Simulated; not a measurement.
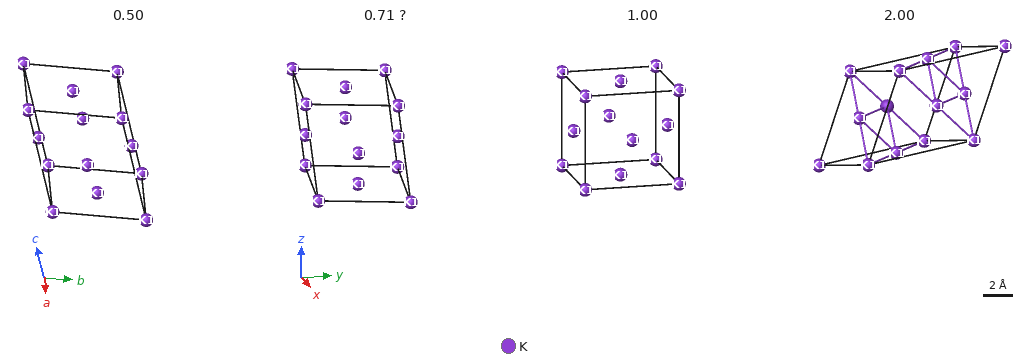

A scan of crystalline K (Fm-3m): the ratio of the cell's length along [111] to its lengths across, counted as 1 for the reference, is changed at fixed volume (a trigonal path), with the atoms kept at their fractional coordinates. x, y and z are the Cartesian axes of the input. The picture is a ball-and-stick view of the conventional cell (4 times the calculation's cell), seen slightly off an axis. Lengths and directions refer to the drawn axes.

The calculation used DFT PBE+D3(BJ), scalar-relativistic, plane waves, PAW. (plane-wave cutoff 420 eV; k-point mesh 14 × 14 × 14; occupations gaussian; smearing width 0.15 eV; no spin polarisation). Energies (free energies at the smearing named) are counted from the cell as listed in its source, which wasn't relaxed.

```json
{"axial ratio over its reference value": "0.50", "E − E(ref) (meV/atom)": "107"}
{"axial ratio over its reference value": "0.60", "E − E(ref) (meV/atom)": "93"}
{"axial ratio over its reference value": "0.71", "E − E(ref) (meV/atom)": "?"}
{"axial ratio over its reference value": "1.00", "E − E(ref) (meV/atom)": "0"}
{"axial ratio over its reference value": "1.41", "E − E(ref) (meV/atom)": "106"}
{"axial ratio over its reference value": "2.00", "E − E(ref) (meV/atom)": "435"}
```

### One row is withheld. What is its energy?

A straight line between the two neighbours gives 67 meV/atom. A cubic through the four nearest rows (0.50, 0.60, 1.00, 1.41) gives, with Lagrange weights, (−0.4908)(107) + (1.3157)(93) + (0.1972)(0) + (−0.0222)(106) = 67 meV/atom. The calculation gives 58 meV/atom, so the cubic is 9 meV/atom too high and the straight line 9 meV/atom too high, as the curve bends upwards here.

The whole profile:

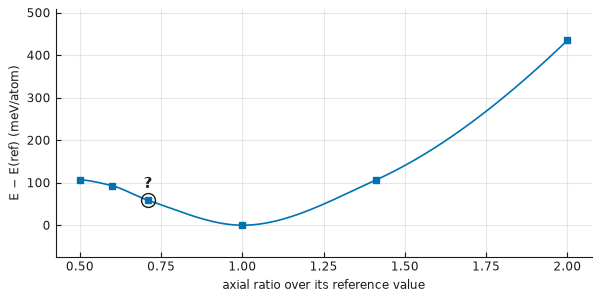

Timing: 6 of the runs behind this (PBE+D3(BJ) single point) took 2.4 to 7.7 s of wall time each (median 6 s), on one thread (processor not recorded). The program was a development build.
